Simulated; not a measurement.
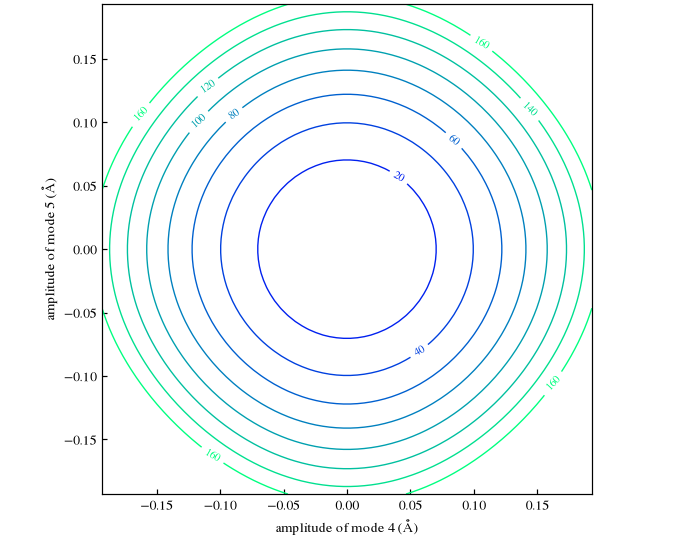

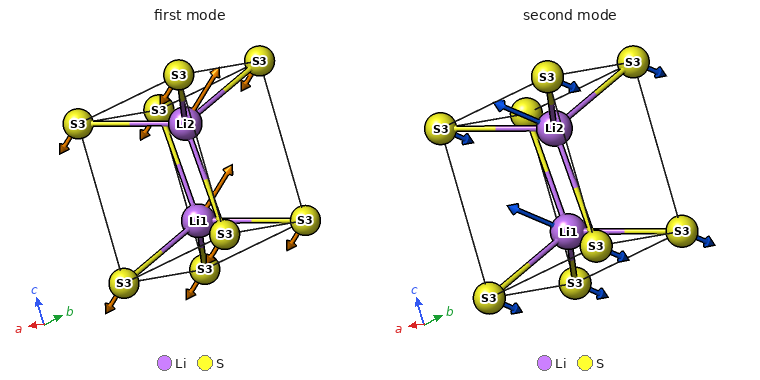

Energy landscape of Li2S (Fm-3m, No. 225; 3 atoms in the cell). 
- The energy is mapped over two normal modes frozen in (zone-centre modes of the 3-atom cell of this scan).
- The first coordinate is: amplitude of mode 4 (332 cm⁻¹), largest displacement; the second: amplitude of mode 5 (332 cm⁻¹), largest displacement.
- Nothing is relaxed (the cell and all other modes fixed).
- The grid has 11 × 11 points; 21 points were computed and 100 follow by symmetry.
- Points are written as (first, second).
- All energies are given in meV per cell relative to the lowest grid point.
- Level of theory: DFT r2SCAN, scalar-relativistic, plane waves, PAW. Settings: cutoff 520 eV, k-mesh 8×8×8, gaussian smearing 0.05 eV, no spin polarisation.

Drawn: contour lines labelled in meV (none above 160). Between grid points the surface is interpolated. The second picture is the structure at the lowest point

> Where are the wells?

The lowest grid point is at (0.000 Å, 0.000 Å). No other kind of well shows on this grid. The highest grid point, (−0.193 Å, −0.193 Å), lies 338 meV above the lowest. The gap on the k-mesh is 3.9 eV at the lowest point and runs from 3.7 to 3.9 eV over the map.

The whole map (21 points run) took 4.9 min on 1 thread of Arm Neoverse V1, on a shared host.
